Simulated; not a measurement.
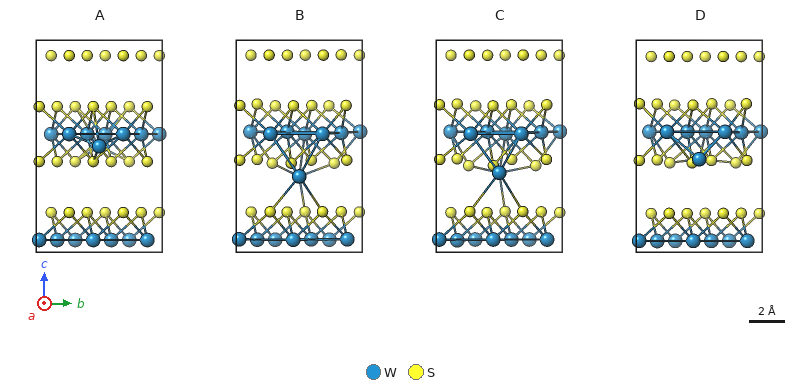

4 geometries from one relaxation of a defect cell of composition W15S28, in shuffled order. The picture is a ball-and-stick view of the cell of the calculation, reduced to other axes (origin shifted), seen along the a axis. Lengths and directions refer to the drawn axes.

Case: W interstitial, charge +0, atoms relaxed at the host's cell.

These are results of an electronic-structure code, DFT PBE+D3(BJ), scalar-relativistic, plane waves, PAW, not measurements. (plane-wave cutoff 420 eV; k-point mesh 2 × 2 × 2; occupations gaussian; smearing width 0.01 eV; no spin polarisation; atoms relaxed in a fixed cell; force threshold 0.025 eV/Å; at most 45 steps)

Question: Order the frames from highest to lowest energy.

Answer: A, D, C, B. They are steps 0, 4, 8, 17, at +23.891 eV per cell of the calculation, +2.686 eV per cell of the calculation, +0.494 eV per cell of the calculation relative to the last. Over 16 accepted moves (17 points after the start) the energy falls by 23.891 eV per cell of the calculation. The largest force component goes from 23 to 0.014 eV/Å. The line search rejected the trial step at point 11 of the run, counted from 0. The largest move is that of a W atom, 1.73 Å along −c. By element the largest moves are W 1.73 Å, S 0.30 Å. The cell doesn't change. Among the contacts that change: S–W 4.210 → 2.685 Å, S–W 2.914 → 4.431 Å, W–W 1.951 → 3.006 Å, S–W 2.407 → 2.622 Å. New near contacts form, among them: S–W (4.21 → 2.68 Å). Bond angles that change, for instance: W–W–S 175.4° → 105.8°, W–W–W 107.9° → 60.6°, W–S–W 113.5° → 151.1°.

Limits of the set-up: the periodic images lie only 8.3 Å apart, so the values are limited by the cell's size.

Time and hardware: a run of the PBE+D3(BJ) relaxation behind this (43 atoms in its input) took 10 min of wall time on 4 threads of Arm Neoverse N1, with a peak memory of 3.2 GiB. Launch command: `dft run input.yaml --threads 4 --pin off --max-ram 6144MiB --backend cpu --events-out ev --progress --plain --runs-dir out`. The machine was shared, so the time is rough. The program was a development build.
